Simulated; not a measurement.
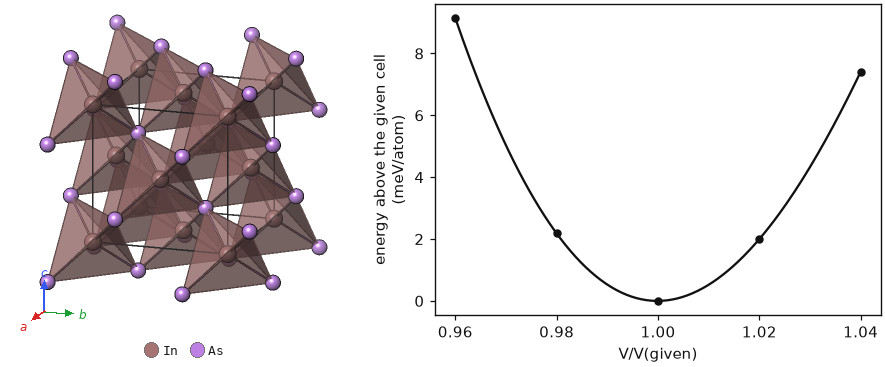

The figure shows the energy above the given cell against V/V(given) for InAs, space group F-43m (No. 216). The conventional cell is drawn beside the plot.

Starting cell:
```xyz
2
Lattice="0.0000 3.0407 3.0407 3.0407 0.0000 3.0407 3.0407 3.0407 0.0000" Properties=species:S:1:pos:R:3 pbc="T T T"
In    0.0000    0.0000    0.0000
As    4.5611    4.5611    4.5611
```

Computed with an electronic-structure code: plane-wave density functional theory, PAW datasets, Gaussian smearing 0.05 eV: equation of state, the given zero-pressure cell scaled in volume with shape and atoms relaxed (as far as symmetry leaves them free). Level: r2SCAN with rVV10, no spin polarisation. The state reached is without moments.

```tsv
setting	value
exact exchange fraction	0
fraction rule	fixed
exchange screening	0 1/Å
wave cutoff	500 eV
k mesh	6×6×6
```

V(given) is 28.12 Å³/atom.

From this curve and the settings, what does the calculation give for the pressure at the same points?

The pressure falls from 2.71 GPa at V/V(given) 0.96 to −2.03 GPa at 1.04, and changes sign near 1.00.

| V/V(given) | pressure (GPa) |
| --- | --- |
| 0.96 | 2.71 |
| 0.98 | 1.28 |
| 1.00 | 0.01 |
| 1.02 | −1.06 |
| 1.04 | −2.03 |

Limits of the calculation: a gap on the mesh alone may be smaller or close between its points; no spin-orbit coupling, which matters for these elements.

Run times: 5 of the runs behind this (inputs of 2 atoms) needed 2 to 2.1 s of wall time each (median 2.1 s), on 4 threads of Arm Neoverse V1. Launch command: `dft run input.yaml --threads 4 --pin off --max-ram 8192MiB --backend cpu --events-out ev --progress --plain --runs-dir out`. The hosts were shared with other jobs. The program was a development build.
